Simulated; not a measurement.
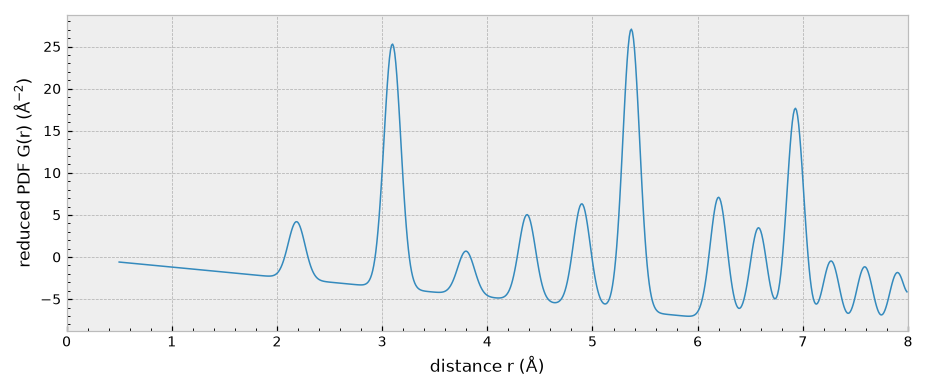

Simulated X-ray pair distribution function, G(r) = R(r)/r − 4πρ₀r, summed over the atomic distances of the structure with each pair weighted by the product of the atomic numbers (X-ray weights at Q = 0); every distance is a Gaussian of σ = 0.08 Å. No termination ripples are included.

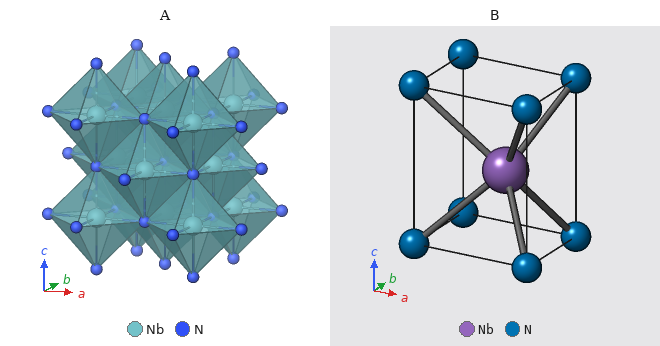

Candidate polymorphs:

A. NbN, a = 4.384 Å, b = 4.384 Å, c = 4.384 Å, α = 90.00°, β = 90.00°, γ = 90.00°, Fm-3m

B. NbN, a = 2.962 Å, b = 2.962 Å, c = 2.882 Å, α = 90.00°, β = 90.00°, γ = 120.00°, P-6m2

Origins: A, the end point of a relaxation (final pressure about 9.3 GPa) with DFT, PAW plane waves, pbe+U, spin-orbit; the starting structure was generated, so it need not be a known form of this composition; B, the end point of a relaxation with the program, DFT, PAW plane waves, pbe.

**From which structure was the curve computed?**

Candidate A, NbN, Fm-3m (first clear peaks at 2.19 Å (Nb–N) and 3.10 Å (Nb–Nb)). B would give first clear peaks at 2.24 Å (Nb–N) and 2.94 Å (Nb–Nb).

Of two timed runs behind this (inputs of 2 atoms), the shorter needed 11 s of wall time and the longer 17 s, on 2 threads of Arm Neoverse V1 or Arm Neoverse V2. Launch command: `dft run input.yaml --threads 2 --pin off --max-ram 3584MiB --backend cpu --events-out ev --progress --plain --runs-dir out`. The hosts were shared with other jobs. The program was a development build.
